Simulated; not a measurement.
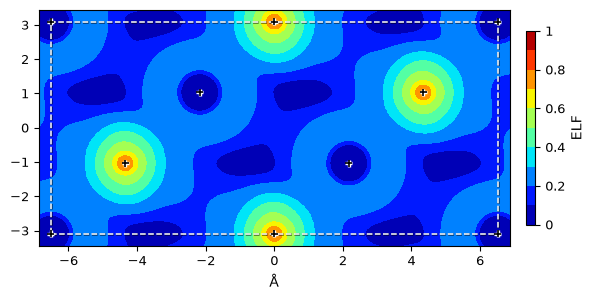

The electron localisation function on a plane through atoms (crosses mark nuclei in the plane).

Level of theory: DFT, PBEsol, PAW with the program's default frozen-core files, scalar-relativistic.

Candidates:
A. InHg, a = 3.57 Å, b = 3.57 Å, c = 13.04 Å, α = 90.00°, β = 90.00°, γ = 120.00°. Space group R-3m; changed on purpose from its base cell (zz strain of -1 %, PAW files); computed without spin polarisation.
B. CdAg, a = 3.26 Å, b = 3.26 Å, c = 3.26 Å, α = 90.00°, β = 90.00°, γ = 90.00°. Space group Pm-3m; computed pressure about 5 GPa in this cell; computed without spin polarisation.
C. LiPb, a = 5.02 Å, b = 5.02 Å, c = 6.23 Å, α = 90.00°, β = 90.00°, γ = 120.00°. Space group R-3m; computed without spin polarisation.

**Which candidate gave the map?**

Candidate A: InHg on the (110) plane of the conventional cell, which holds In and Hg. In–Hg (3.00 Å): the ELF is about 0.30 at the midpoint (no shared electron pair shows on this line).

Cost: 3 timed runs behind this (inputs of 2 atoms) needed 5 to 12 s of wall time each, on one thread of Arm Neoverse V2. Launch command: `dft run input.yaml --threads 1 --pin off --max-ram 3072MiB --backend cpu --events-out ev --progress --plain --runs-dir out`. The hosts were shared with other jobs. The program was a development build.
